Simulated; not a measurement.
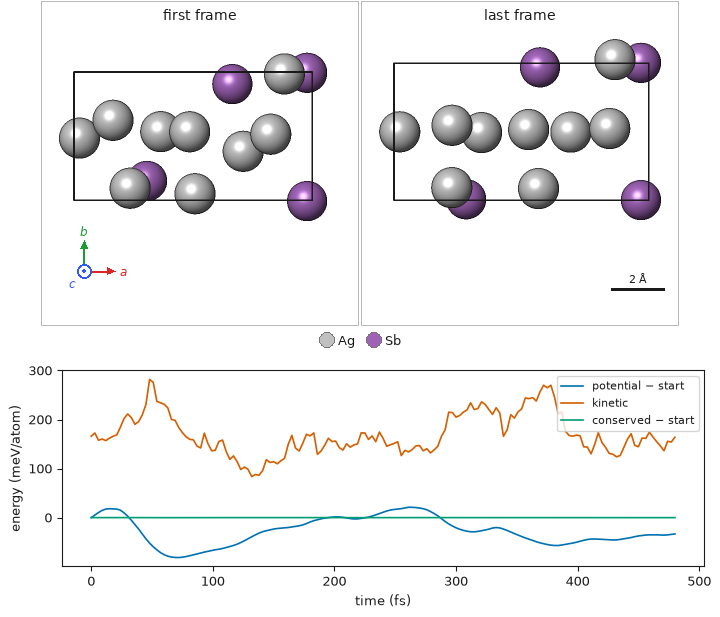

First-principles dynamics of a 12-atom cell of Ag3Sb, 480 fs long. It starts from the last geometry of an earlier run, with fresh velocities. Style: spheres-only. Shown: the simulation cell, along the c axis.

Computed with DFT PBE, scalar-relativistic, plane waves, PAW. Set-up: plane-wave cutoff 420 eV; k-point mesh 1 × 2 × 2; Fermi-Dirac smearing 0.002 eV; volume 1.05 times that of the reference cell; Langevin thermostat and barostat (NPT); set temperature 1400 K; time step 3 fs; friction 0.01 per fs; target pressure 0 GPa.

Q: How well is the energy conserved, and can the run be trusted?

A: The conserved quantity stays between −0.17 and 0.11 meV per atom of its start. A straight-line fit has a slope that amounts to −0.065 meV per atom over 480 fs (under 0.1 % of the mean kinetic energy), and the ripple about it is 0.1 % of the kinetic energy's fluctuation. With a drift under 2 % and a ripple under 7 %, the integration is accurate. The smearing is very narrow for so coarse a k-point mesh, which makes the forces of a metal noisy. Over the second half the temperature averages 1389 K (spread ±315 K). The potential energy still changes at the end, so equilibrium isn't shown. The pressure hasn't settled at its target of 0.0 GPa. The potential energy in the second half lies on average 26.7 meV per atom below the first frame. The mean pressure there is −1.7 GPa. The volume ends +22.4 % from the start.

Limits of the set-up: the k-point mesh may be coarse for a cell with partly filled bands.

The run took 23 min on 1 thread of Arm Neoverse V1 (shared host), peak memory 0.74 GiB.
